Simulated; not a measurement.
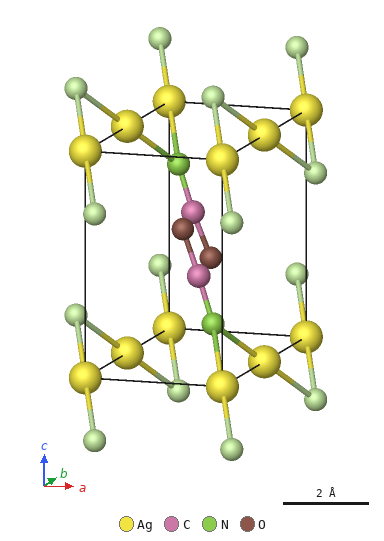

Structure drawing (ball-and-stick), viewed slightly off an axis. Thin lines show the unit cell, with boundary atoms drawn in all their periodic places. Outside the box, the atoms bonded to those within are drawn, in fainter colours.

AgCNO, a = 3.42 Å, b = 6.37 Å, c = 5.47 Å, α = 90.00°, β = 90.00°, γ = 90.00°.

The numbers come from DFT PBE+D3(BJ), scalar-relativistic, plane waves, PAW, using a kinetic-energy cutoff of 420 eV, k-points on an 8×4×4 grid, Gaussian smearing of 0.02 eV, no spin polarisation.

**Is the electronic structure metallic or gapped?**

An insulator at this level, with a gap of 3.01 eV on the k-mesh (the true edges may lie between mesh points, so the gap can be somewhat smaller).

**What is the pressure at this volume?**

The computed pressure is 3.8 GPa (compressed: it would expand). The stress isn't hydrostatic: its largest component is 10.4 GPa in size.

It derives from a structure as deposited in the Crystallography Open Database. The cell was then strained or its atoms displaced on purpose. It was run through an electronic-structure code as a DFT input.

At this level of theory the cell isn't at rest (force components up to 1.8 eV/Å), so its distances can differ from those at equilibrium, the more so the softer the solid.

Timing: the PBE+D3(BJ) single point behind this (8 atoms in its input) took 43 s of wall time on one thread of Arm Neoverse V1, with a peak memory of 0.47 GiB. Launch command: `dft run input.yaml --threads 1 --pin off --max-ram 2560MiB --backend cpu --events-out ev --progress --plain --runs-dir out`. The host was shared with other jobs. The program was a development build.
